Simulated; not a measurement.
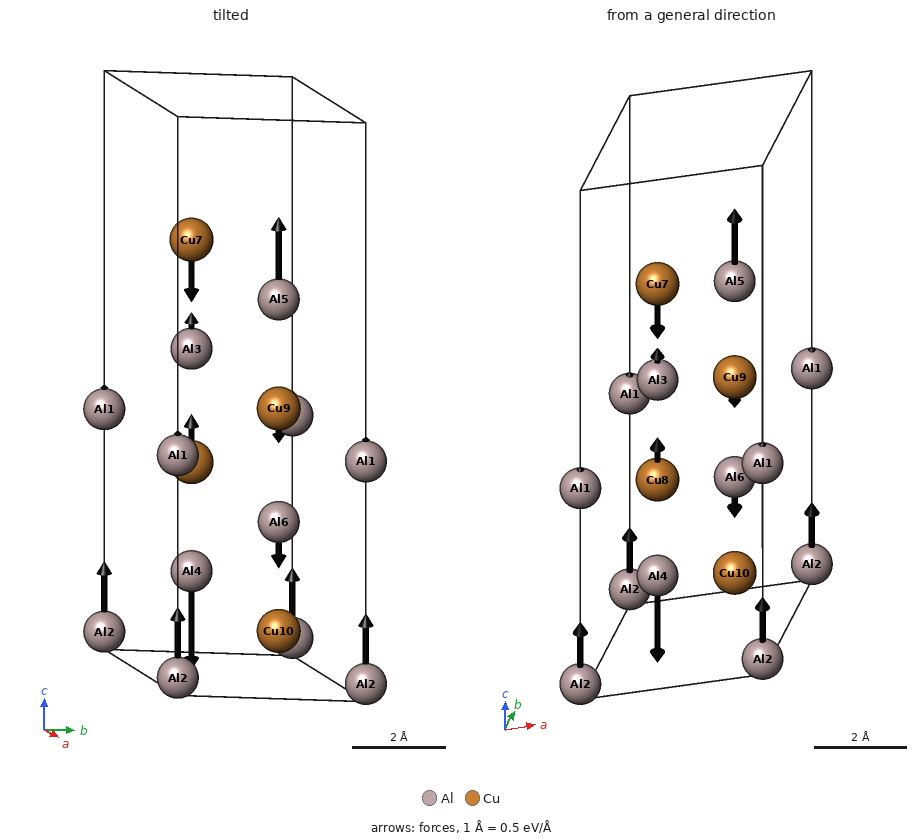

The figure gives a spheres-only picture of the atoms, viewed slightly off an axis and from a general direction. The edges of the simulation cell are marked. The arrows are the computed forces on the atoms.

System: Al3Cu2. Theory: DFT r2SCAN, scalar-relativistic, plane waves, PAW. Numerical settings: a kinetic-energy cutoff of 500 eV, the zone sampled with 13×13×5 points, Gaussian smearing of 0.15 eV, no spin polarisation.

> Is the structure at rest?

No. The atoms still feel forces of up to about 0.9 eV/Å, far above a usual threshold of 0.01 to 0.03 eV/Å.

> On which atom is the force largest?

Al4, about 0.9 eV/Å.

Its origin is a structure listed in the Materials Project. The crystal was then opened or pressed together across a cut. A calculation with the program used it as input.

The r2SCAN single point behind this (10 atoms in its input) took 3.1 min of wall time on 2 threads of Intel Xeon at 2.5 GHz (Skylake/Cascade Lake), with a peak memory of 1.3 GiB. The host was shared, and the program was a development build.
